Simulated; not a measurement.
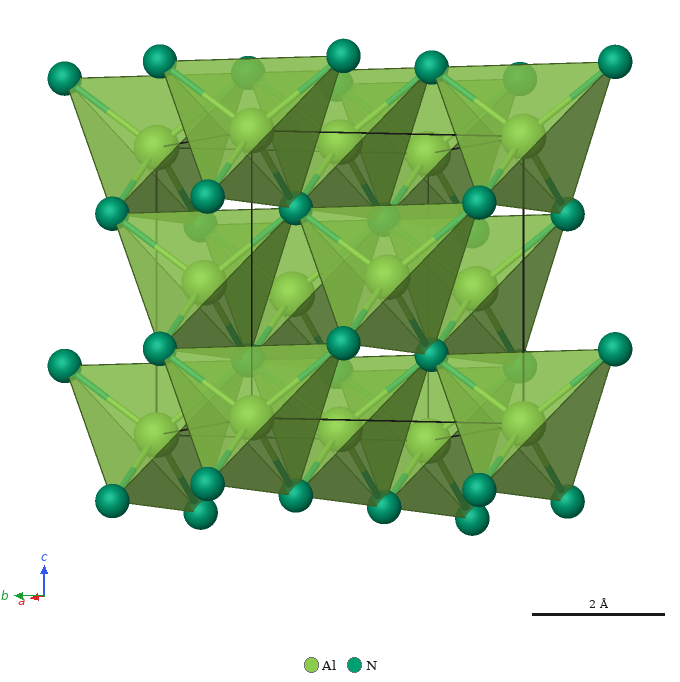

*The starting structure (polyhedral view of the cell 4 times as large as that of the calculation, set on its symmetry axes, seen at an oblique angle; polyhedra are completed across the faces of the cell).*

Geometry relaxation, with input and output: AlN

System: AlN (2 atoms in the cell).
Method: DFT PBEsol, scalar-relativistic, plane waves, PAW, no spin polarisation.

The structure derives from a Materials Project entry.

## The program's output
```
Engine: dft, aarch64-unknown-linux-gnu
Pseudopotentials: kind: paw
Pseudopotential: Al, paw, valence charge 3, recommended cutoff 420 eV (normal), Al.paw
Pseudopotential: N, paw, valence charge 5, recommended cutoff 420 eV (normal), N.paw
Functional definition: PBEsol
  exchange = pbesol_x
  correlation = pbesol_c
Crystal: 2 atoms, lattice volume = 20.835 Å³
Basis set: ecut = 420 eV, 411 PW (Γ), exchange–correlation on 48×48×48 points (8 copies of the dense FFT grid, shifted against one another)
Bands: 8, of which v1, the nominal top of the filled ones, is band 4 counted from 1 (3 counted from 0)
Symmetry: 24 space group operations
Space group: F-43m (ITA 216), of the structure as read, at distance tolerance 2.8e-5 Å
k-points: 47 of 1000 (time reversal used)
Non-local potential: Al, projectors of the file, l = 0: 2, l = 1: 2, l = 2: 1
Non-local potential: N, projectors of the file, l = 0: 2, l = 1: 2, l = 2: 1
PAW form: soft (Blöchl's): semilocal exchange-correlation on the pseudo side does not see the compensation charge
PAW frozen core: Al, regenerated for the run's functional, and the local potential with it (the file was generated under x = pbe(κ = 0.804, μ = 0.2195149727645171), c = pbe(β = 0.06672455060314922))
PAW frozen core: N, regenerated for the run's functional, and the local potential with it (the file was generated under x = pbe(κ = 0.804, μ = 0.2195149727645171), c = pbe(β = 0.06672455060314922))
PAW one-centre angular grid: Al, 110 points (default); XC on 64 Gauss nodes
PAW one-centre angular grid: N, 110 points (default); XC on 64 Gauss nodes
Initial density: superposition of atomic densities (neutral atoms: chi_scale 0, normalization atom), corrected by the library's trained network
Initial wavefunctions: pseudopotential atomic-orbital guess
Functional: x = pbesol(κ = 0.804, μ = 0.12345679012345678), c = pbesol(β = 0.046)
SCF iter   1: F=—  HF=-905.919482 eV  |F-HF|=—  |Δ(HF+E_count)|=         —  Δρ=9.91e-3  dr2=2.19e-2  ethr=1.77e-3  ⟨swp⟩=4.9  Hψ=2779  notcnv=0
preconditioner: auto → none  [insulator: Δε(μ)=3.050 eV  Ē_g=15.238 eV  σ=0.020 eV  W_gap=1.00  n_scr=0 (ndim 8)  ℏωp=23.0 eV  f_vac=0.000  D(μ)=0.00/eV (n_scr^D=0)  ε∞_Penn≈3.3]
SCF iter   2: F=—  HF=-905.914007 eV  |F-HF|=—  |Δ(HF+E_count)|=   5.47e-3  Δρ=4.20e-3  dr2=2.84e-3  ethr=2.74e-4  ⟨swp⟩=2.6  Hψ=1030  notcnv=0
SCF iter   3: F=—  HF=-905.913127 eV  |F-HF|=—  |Δ(HF+E_count)|=   8.80e-4  Δρ=6.14e-4  dr2=4.23e-5  ethr=3.55e-5  ⟨swp⟩=2.4  Hψ=696  notcnv=0
SCF iter   4: F=—  HF=-905.913159 eV  |F-HF|=—  |Δ(HF+E_count)|=   3.20e-5  Δρ=5.96e-5  dr2=2.56e-7  ethr=5.29e-7  ⟨swp⟩=1.7  Hψ=475  notcnv=0
iter 5 did not close the SCF: its close was put off for the readings that it lacked (scf_convergence_deferred on its scf_iter line)
SCF iter   5: F=-905.913159 eV  HF=-905.913159 eV  |F-HF|=1.55e-10  |Δ(HF+E_count)|=   1.15e-7  Δρ=5.71e-6  dr2=3.12e-9  ethr=3.20e-9  ⟨swp⟩=2.2  Hψ=559  notcnv=0
SCF iter   6: F=-905.913159 eV  HF=-905.913159 eV  |F-HF|=1.18e-11  |Δ(HF+E_count)|=  8.75e-10  Δρ=4.88e-7  dr2=2.06e-11  ethr=3.90e-11  ⟨swp⟩=4.0  Hψ=1645  notcnv=0
SCF 1 converged in 6 iterations: F = -905.913159 eV  dr2 = 2.06e-11
  greatest PAW one-centre occupation: 0.786 electrons in one spin orbital (limit 2), on the N atom at site 1 (counted from 0), in its partial waves of l = 0
relax step   1: F+E_penalty+E_count = -905.91315922 eV  Δ(F+E_penalty+E_count) = +0.000e0 eV  max|allowed force component| = 1.897e-16 eV/Å  Δτ_max = 0.0000 Å  P = +1.349 GPa  Ω = 20.835 Å³  (6 SCF iters, dr2 threshold 1.00e-7 eV, accepted)
Crystal: 2 atoms, lattice volume = 20.903 Å³
Initial density: handed on by an earlier stage of this run
Initial wavefunctions: those handed on with the density
iter 1 solved again at ethr=1.69e-6 eV; its pass at ethr=3.10e-3 eV (dr2=1.35e-4 eV) is discarded
SCF iter   1: F=—  HF=-905.913375 eV  |F-HF|=—  |Δ(HF+E_count)|=         —  Δρ=7.56e-4  dr2=1.37e-4  ethr=1.69e-6  ⟨swp⟩=1.0  Hψ=2990  notcnv=0
preconditioner: auto → none  [insulator: Δε(μ)=3.183 eV  Ē_g=15.269 eV  σ=0.020 eV  W_gap=1.00  n_scr=0 (ndim 8)  ℏωp=23.0 eV  f_vac=0.000  D(μ)=0.00/eV (n_scr^D=0)  ε∞_Penn≈3.3]
SCF iter   2: F=—  HF=-905.913370 eV  |F-HF|=—  |Δ(HF+E_count)|=   4.73e-6  Δρ=3.56e-4  dr2=1.88e-5  ethr=1.69e-6  ⟨swp⟩=2.3  Hψ=543  notcnv=0
SCF iter   3: F=—  HF=-905.913364 eV  |F-HF|=—  |Δ(HF+E_count)|=   5.95e-6  Δρ=6.85e-5  dr2=6.76e-7  ethr=2.35e-7  ⟨swp⟩=2.5  Hψ=540  notcnv=0
SCF iter   4: F=-905.913364 eV  HF=-905.913364 eV  |F-HF|=8.61e-10  |Δ(HF+E_count)|=   3.05e-7  Δρ=4.98e-6  dr2=2.40e-9  ethr=2.50e-9  ⟨swp⟩=8.3  Hψ=2592  notcnv=0
SCF 2 converged in 4 iterations: F = -905.913364 eV  dr2 = 2.40e-9
relax step   2: F+E_penalty+E_count = -905.91336390 eV  Δ(F+E_penalty+E_count) = -2.047e-4 eV  max|allowed force component| = 1.272e-16 eV/Å  Δτ_max = 0.0000 Å  P = +0.660 GPa  Ω = 20.903 Å³  energy of the carried Pulay correction = -2.241e-4 eV  (4 SCF iters, dr2 threshold 2.00e-7 eV, accepted)
Crystal: 2 atoms, lattice volume = 20.969 Å³
iter 1 solved again at ethr=1.56e-6 eV; its pass at ethr=3.10e-3 eV (dr2=1.25e-4 eV) is discarded
SCF iter   1: F=—  HF=-905.913292 eV  |F-HF|=—  |Δ(HF+E_count)|=         —  Δρ=7.23e-4  dr2=1.26e-4  ethr=1.56e-6  ⟨swp⟩=1.0  Hψ=2988  notcnv=0
preconditioner: auto → none  [insulator: Δε(μ)=3.182 eV  Ē_g=15.238 eV  σ=0.020 eV  W_gap=1.00  n_scr=0 (ndim 8)  ℏωp=22.9 eV  f_vac=0.000  D(μ)=0.00/eV (n_scr^D=0)  ε∞_Penn≈3.3]
SCF iter   2: F=—  HF=-905.913291 eV  |F-HF|=—  |Δ(HF+E_count)|=   1.42e-6  Δρ=3.44e-4  dr2=1.76e-5  ethr=1.56e-6  ⟨swp⟩=2.3  Hψ=543  notcnv=0
SCF iter   3: F=—  HF=-905.913286 eV  |F-HF|=—  |Δ(HF+E_count)|=   5.52e-6  Δρ=6.68e-5  dr2=6.47e-7  ethr=2.20e-7  ⟨swp⟩=2.6  Hψ=542  notcnv=0
SCF iter   4: F=-905.913285 eV  HF=-905.913285 eV  |F-HF|=8.66e-10  |Δ(HF+E_count)|=   2.77e-7  Δρ=4.96e-6  dr2=2.38e-9  ethr=2.50e-9  ⟨swp⟩=8.4  Hψ=2596  notcnv=0
SCF 3 converged in 4 iterations: F = -905.913285 eV  dr2 = 2.38e-9
  greatest PAW one-centre occupation: 0.785 electrons in one spin orbital (limit 2), on the N atom at site 1 (counted from 0), in its partial waves of l = 0
relax step   3: F+E_penalty+E_count = -905.91328528 eV  Δ(F+E_penalty+E_count) = +7.862e-5 eV  max|allowed force component| = 1.318e-16 eV/Å  Δτ_max = 0.0000 Å  P = +0.006 GPa  Ω = 20.969 Å³  energy of the carried Pulay correction = -4.397e-4 eV  (4 SCF iters, dr2 threshold 2.00e-7 eV, accepted)
Initial wavefunctions: pseudopotential atomic-orbital guess (no wavefunctions were taken with the density)
iter 1 solved again at ethr=6.54e-8 eV; its pass at ethr=3.10e-3 eV (dr2=5.23e-6 eV) is discarded
SCF iter   1: F=—  HF=-905.913737 eV  |F-HF|=—  |Δ(HF+E_count)|=         —  Δρ=4.10e-5  dr2=5.61e-8  ethr=6.54e-8  ⟨swp⟩=3.1  Hψ=3815  notcnv=0
preconditioner: auto → none  [insulator: Δε(μ)=3.193 eV  Ē_g=15.243 eV  σ=0.020 eV  W_gap=1.00  n_scr=0 (ndim 8)  ℏωp=22.9 eV  f_vac=0.000  D(μ)=0.00/eV (n_scr^D=0)  ε∞_Penn≈3.3]
SCF iter   2: F=—  HF=-905.913769 eV  |F-HF|=—  |Δ(HF+E_count)|=   3.17e-5  Δρ=1.92e-5  dr2=1.40e-8  ethr=7.01e-10  ⟨swp⟩=2.0  Hψ=564  notcnv=0
SCF iter   3: F=—  HF=-905.913769 eV  |F-HF|=—  |Δ(HF+E_count)|=   2.12e-8  Δρ=7.55e-6  dr2=2.88e-9  ethr=1.75e-10  ⟨swp⟩=2.4  Hψ=561  notcnv=0
SCF iter   4: F=—  HF=-905.913769 eV  |F-HF|=—  |Δ(HF+E_count)|=   2.69e-9  Δρ=6.54e-7  dr2=2.48e-11  ethr=3.60e-11  ⟨swp⟩=2.0  Hψ=545  notcnv=0
SCF iter   5: F=-905.913769 eV  HF=-905.913769 eV  |F-HF|=1.14e-13  |Δ(HF+E_count)|=  2.69e-11  Δρ=9.37e-8  dr2=9.35e-13  ethr=1.00e-12  ⟨swp⟩=5.0  Hψ=1225  notcnv=0
SCF 4 converged in 5 iterations: F = -905.913769 eV  dr2 = 9.35e-13
relax step   4: F+E_penalty+E_count = -905.91376857 eV  Δ(F+E_penalty+E_count) = -4.833e-4 eV  max|allowed force component| = 1.226e-16 eV/Å  Δτ_max = 0.0000 Å  P = +0.045 GPa  Ω = 20.969 Å³  stress off target by 4.46e-2 GPa  SCF on the basis re-selected at this cell (its energy is not comparable with the rows above)  (5 SCF iters)
```

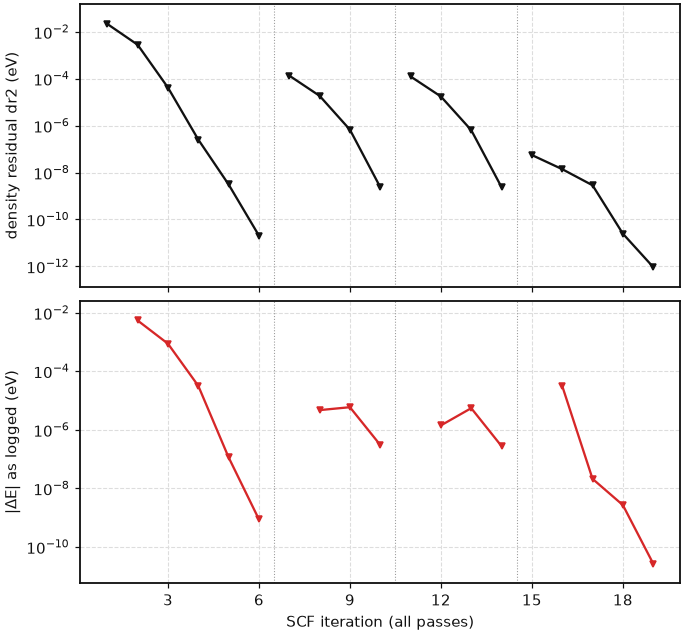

*Convergence of the self-consistent field: density residual dr2 and size of the energy change against the SCF iteration. The dotted lines part the SCF passes of the relaxation: geometry steps, rejected trials and re-solves on a re-selected basis.*

The passes take 6, 4, 4 and 5 iterations.

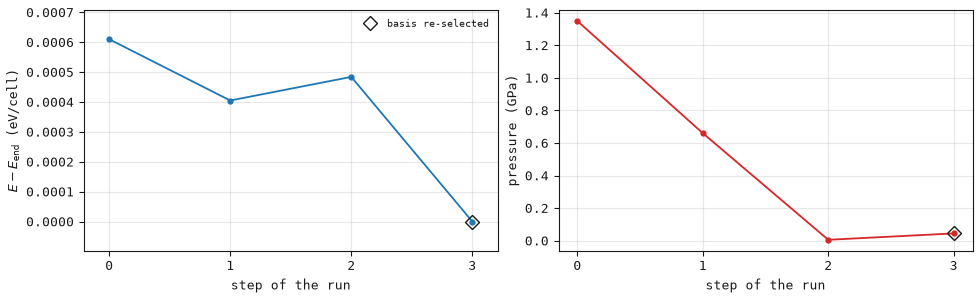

*Progress of the relaxation, step by step (the first geometry is step 0 here and step 1 in the log).*

Over 2 geometry steps the energy falls by 0.1 meV per cell of the calculation. All forces vanish by symmetry, so only the cell relaxes. The pressure goes from 1.35 to 0.04 GPa. No atom moves by more than 0.005 Å relative to the cell. A last SCF at the same geometry on a re-selected plane-wave basis shifts the energy by −0.5 meV per cell of the calculation.

```
basis re-selected at this cell: Δ(F+E_penalty+E_count) = -4.833e-4 eV, ΔP = +0.039 GPa vs the last step (what re-selecting the basis moved, of the pressure what is left beyond the Pulay correction that the steps carried, after the strain that the cell walked since its last selection, with what the two solves' SCF thresholds leave and, on support functions, any second-order correction that the steps lacked; it is no measure of the basis error at this ecutwfc). This SCF's stress stands 4.46e-2 GPa from its target on what of the cell is left free (relax.cell.stress_tol is 5.00e-2 GPa) and its largest allowed force component is 1.23e-16 eV/Å (relax.f_tol is 5.00e-3 eV/Å): within both
SCF converged after 5 iterations
Free energy (F): -905.913769 eV
Harris-Foulkes:  -905.913769 eV  (|F-HF|=1.14e-13)
Internal energy: -905.913769 eV  (E = F + TS)
E sigma→0 (E₀):  -905.913769 eV
Fermi energy:    8.401696 eV
--- Per-component energies (eV) ---
  E_band       = 14.094857
  E_kinetic    = 158.544584
  E_local      = -222.254577  (includes V_loc(G=0)·N_el)
  E_nonlocal   = 55.685518
  E_hartree    = 76.382801
  E_xc         = -100.609487
  E_vxc        = -107.355343  (∫ρ·V_xc dr)
  E_paw        = -577.741624  (= ΣΔE_a)
  E_vpaw       = -23.291008  (= ΣTr[D̂ρ^β])
  E_aug_tail   = 0.000095  (compensation charges beyond the density's cutoff)
  E_ewald      = -295.968315
  E_core_change = 0.047238  (= ΣΔE_core)
  E_smearing   = -0.000000  (= −TS)
  E_closure    = 0.000000  (closes the sum)
  Σ components = -905.913769   (vs F -905.913769, Δ=0.00e0)
--- Forces (eV/Å), atoms counted from 1 ---
  atom   1  Al    -0.00000000     0.00000000     0.00000000
  atom   2  N     -0.00000000    -0.00000000    -0.00000000
  max |Σ_I F_I| component: 9.25e-17 eV/Å
--- Stress (GPa, compression-positive) ---
        0.044618       0.000000      -0.000000
        0.000000       0.044618       0.000000
        0.000000       0.000000       0.044618
  P = ⅓ Tr σ = 0.0446 GPa (0.446 kbar)
--- Band table (eV; the first three rows and the last of 47) ---
  k-point 0: bands = ["-8.1068", "6.8054", "6.8054", "6.8054", "10.8660", "19.2109", "19.2109", "19.2109"]
  k-point 1: bands = ["-7.9600", "5.9849", "6.7537", "6.7537", "11.5340", "18.8215", "19.3433", "19.3433"]
  k-point 2: bands = ["-7.5420", "4.3740", "6.6245", "6.6245", "12.6570", "18.0211", "19.2695", "19.2695"]
  k-point 46: bands = ["-5.3549", "2.7130", "3.6916", "4.1611", "12.4102", "17.4900", "19.0138", "19.2777"]
--- Relaxed structure (3 steps of the walk, 3 accepted, 1 SCFs on fresh bases) ---
  F+E_penalty+E_count = -905.91376857 eV   max|allowed force component| = 1.226e-16 eV/Å   (the final SCF, on the basis selected at the relaxed cell)
  cell:  # Å, volume = 20.9690 Å³
    - [2.4839938660366e-34, 2.1886810927666773, 2.1886810927666773]
    - [2.1886810927666773, 8.980593207978479e-34, 2.1886810927666773]
    - [2.1886810927666773, 2.1886810927666773, 1.2865814383061366e-33]
  atoms:
    - { symbol: Al, position: [9.002102942352023e-35, -6.79750630340867e-35, -1.3778728993395953e-34] }
    - { symbol: N, position: [0.7500000000000001, 0.7500000000000001, 0.7500000000000001] }
```

## Trajectory as extended XYZ (Å, eV, eV/Å), 4 frames, from step=1 to step=4
```
2
Lattice="0.0000 2.1840 2.1840 2.1840 0.0000 2.1840 2.1840 2.1840 0.0000" Properties=species:S:1:pos:R:3:forces:R:3 step=1 energy=-905.91316 pressure_GPa=1.35
Al    0.0000    0.0000    0.0000    0.0000   0.0000   0.0000
N     3.2760    3.2760    3.2760    0.0000   0.0000   0.0000
2
Lattice="0.0000 2.1864 2.1864 2.1864 0.0000 2.1864 2.1864 2.1864 0.0000" Properties=species:S:1:pos:R:3:forces:R:3 step=2 energy=-905.91336 pressure_GPa=0.66
Al    0.0000    0.0000    0.0000    0.0000   0.0000   0.0000
N     3.2796    3.2796    3.2796    0.0000   0.0000   0.0000
2
Lattice="0.0000 2.1887 2.1887 2.1887 0.0000 2.1887 2.1887 2.1887 0.0000" Properties=species:S:1:pos:R:3:forces:R:3 step=3 energy=-905.91328 pressure_GPa=0.01
Al    0.0000    0.0000    0.0000    0.0000   0.0000   0.0000
N     3.2830    3.2830    3.2830    0.0000   0.0000   0.0000
2
Lattice="0.0000 2.1887 2.1887 2.1887 0.0000 2.1887 2.1887 2.1887 0.0000" Properties=species:S:1:pos:R:3:forces:R:3 step=4 energy=-905.91377 pressure_GPa=0.04
Al    0.0000    0.0000    0.0000    0.0000   0.0000   0.0000
N     3.2830    3.2830    3.2830    0.0000   0.0000   0.0000
```

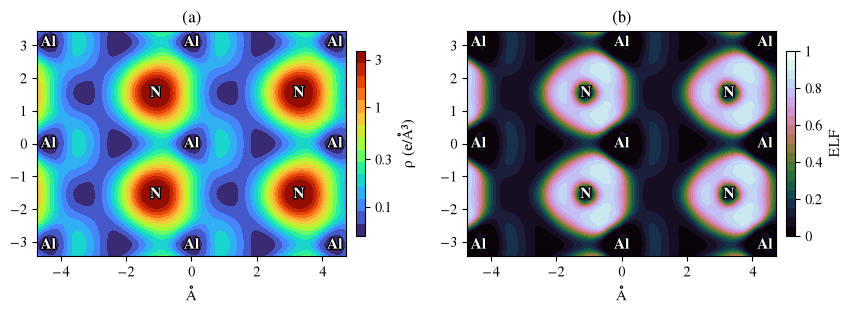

*(a) valence charge density (pseudo); (b) electron localisation function on the (011) plane of the conventional cell.*

The section cuts through Al and N sites. Away from the nuclei the density in this plane falls to 0.05 e/Å³ at its lowest. The fields are those of the smooth PAW valence density.

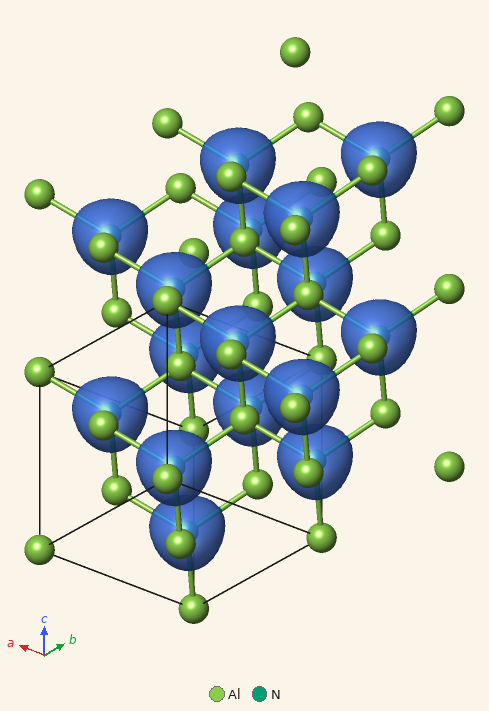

*Isosurface of the valence pseudo-density at 0.8 e/Å³ (blue), seen at an oblique angle. Sticks mark near contacts. The outline is the cell set on symmetry axes.*

At this value the density breaks into separate islands; it holds about 50 % of the electrons treated as valence. It is pinched off along the Al–N (1.90 Å) contacts. On the grid the lowest density along these lines, outside the cores, is 0.56 e/Å³ (Al–N, 1.90 Å).

This output came from the following input.

## Input file
```yaml
crystal:
  lattice:
    - [0.0, 2.1839935596, 2.1839935596]
    - [2.1839935596, 0.0, 2.1839935596]
    - [2.1839935596, 2.1839935596, 0.0]
  atoms:
    - { symbol: Al, position: [0.0, 0.0, 0.0] }
    - { symbol: "N", position: [0.75, 0.75, 0.75] }
basis:
  ecutwfc: 420
kpoints:
  mp_grid: { grid: [10, 10, 10] }
hamiltonian:
  xc: pbesol
scf:
  occupations: { method: gaussian, width: 0.02 }
output:
  forces: true
  stress: true
  eigenvalues: true
  write_density: true
  write_potential: true
  elf: true
  volumetric_format: npy
relax:
  adjacent_minimum: "off"
  f_tol: 0.005
  max_steps: 80
  cell: { stress_tol: 0.05 }
```

Launched with:
```bash
dft run input.yaml --threads 1 --pin off --max-ram 3072MiB --backend cpu --events-out ev --progress --plain --runs-dir out
```

## Key numbers

| quantity | value |
| --- | --- |
| outcome | converged |
| space group (tolerance 0.01 Å) | F-43m (216) |
| electrons treated | 8 |
| free energy | −905.9138 eV |
| Fermi energy | 8.402 eV |
| gap on the k-point mesh | 3.19 eV |
| pressure | 0.04 GPa |
| final volume | 20.97 Å³ |
| largest force (length of the vector) at the end | under 0.001 eV/Å |
| final cell | a = 3.095 Å, b = 3.095 Å, c = 3.095 Å, α = 60.00°, β = 60.00°, γ = 60.00° |
| hardware | 1 thread of Arm Neoverse V1, 112 GiB of memory available, shared host |
| wall time | 5.7 s |
| peak memory | 0.28 GiB |
